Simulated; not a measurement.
Band edges of Li$_{3}$Sb in space group Fm-3m.

The calculation's input:

```yaml
crystal:
  lattice:
    - [0.0, 3.2865, 3.2865]
    - [3.2865, 0.0, 3.2865]
    - [3.2865, 3.2865, 0.0]
  atoms:
    - { symbol: Li, position: [0.25, 0.25, 0.25] }
    - { symbol: Li, position: [0.75, 0.75, 0.75] }
    - { symbol: Li, position: [0.5, 0.5, 0.5] }
    - { symbol: Sb, position: [0.0, 0.0, 0.0] }
basis:
  ecutwfc: 420
kpoints:
  mp_grid: { grid: [10, 10, 10] }
hamiltonian:
  xc: pbe
scf:
  occupations: { method: gaussian, width: 0.05 }
output:
  forces: true
  eigenvalues: true
  eigenstates:
    nscf_kmesh: { grid: [32, 32, 32] }
    top_band: c6
    de_dk: true
    localisation: true
  stress: true
checkpoint:
  write: ck
  compress: false
  write_wavefunctions: false
  write_every: 100000
```

Command:

```sh
dft run input.yaml --threads 1 --pin off --max-ram 3072MiB --backend cpu --events-out ev --progress --plain --runs-dir out
```

Method: DFT PBE, scalar-relativistic, plane waves, PAW; levels and slopes on a dense k mesh at the converged density. No spin polarisation. Mesh 32×32×32, interpolated with the band slopes. Unrelaxed database geometry.

Masses come from a second pass at points close to the extrema; at the energies drawn a band may no longer be parabolic.

The gap is indirect, 0.70 eV at this level of theory, which underestimates gaps and can reorder valleys that lie close.

Valence band: twelve equivalent maxima on the K–Γ line, principal masses 0.13, 0.35 and 3.81 mₑ. Band 12 forms the valence edge; band 11 begins 0.01 eV lower (at Γ) and band 10 begins 0.01 eV lower (at Γ). The surfaces also take in Γ, where this band lies 0.01 eV below its edge, so they needn't be separate pockets.
Conduction band: three equivalent minima at X, principal masses 0.28, 0.28 and 0.78 mₑ. Band 13 forms the conduction edge.

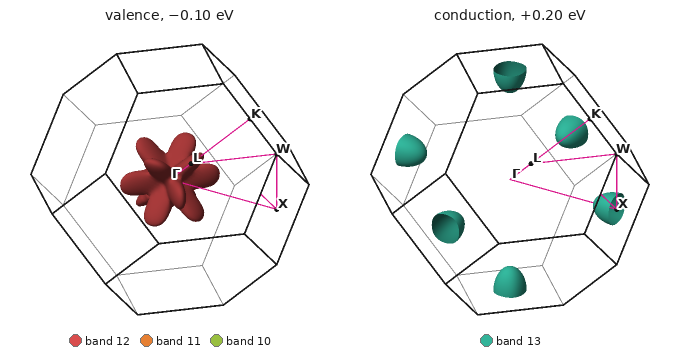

Constant-energy surfaces near the two band edges, measured from each edge.

Where one band's surface lies inside another's, the outer one hides all or part of it.

Spin-orbit coupling, left out here, can change the gap, its kind, the place of the band edges and the masses, since the compound holds Sb.

Cost: 54 s on 1 thread of Arm Neoverse V1, on a shared host, peak memory 0.75 GiB.
